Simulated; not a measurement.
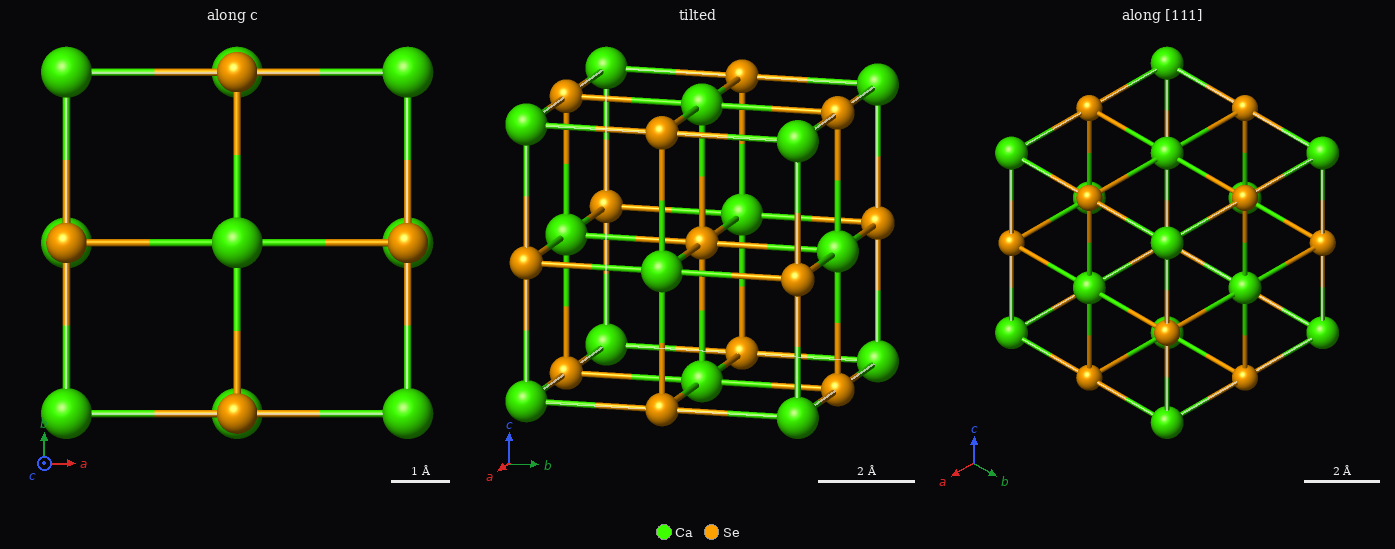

A ball-and-stick rendering, viewed along the c axis, slightly off an axis and along [111]. The conventional unit cell is outlined; an atom on or near a face, edge or corner is repeated at each equivalent position.

The cell is given by a = 5.91 Å, b = 5.91 Å, c = 5.91 Å, α = 90.00°, β = 90.00°, γ = 90.00°.

Q: Determine the stoichiometry.

A: CaSe. The cell holds 4 Ca, 4 Se, counting shared atoms by their share.

Q: Which of the Bravais lattices applies?

A: Face-centred cubic.

Q: Which atoms are bonded to Se?

A: Six Ca in an octahedral arrangement at about 3.0 Å.

Q: What extended units do the bonds make?

A: The bonds build a three-dimensional framework.

The structure comes from a structure as deposited in the Crystallography Open Database. Earlier steps of the study may have refined or changed the cell and positions. A calculation with the program used it as input.

The PBEsol single point behind this (2 atoms in its input) took 2.5 s (wall time) on one thread (processor not recorded). Launch command: `dft run input.yaml --threads 1 --pin off --max-ram 1228MiB --backend cpu --events-out ev --progress --plain --runs-dir out`. The program was a development build.
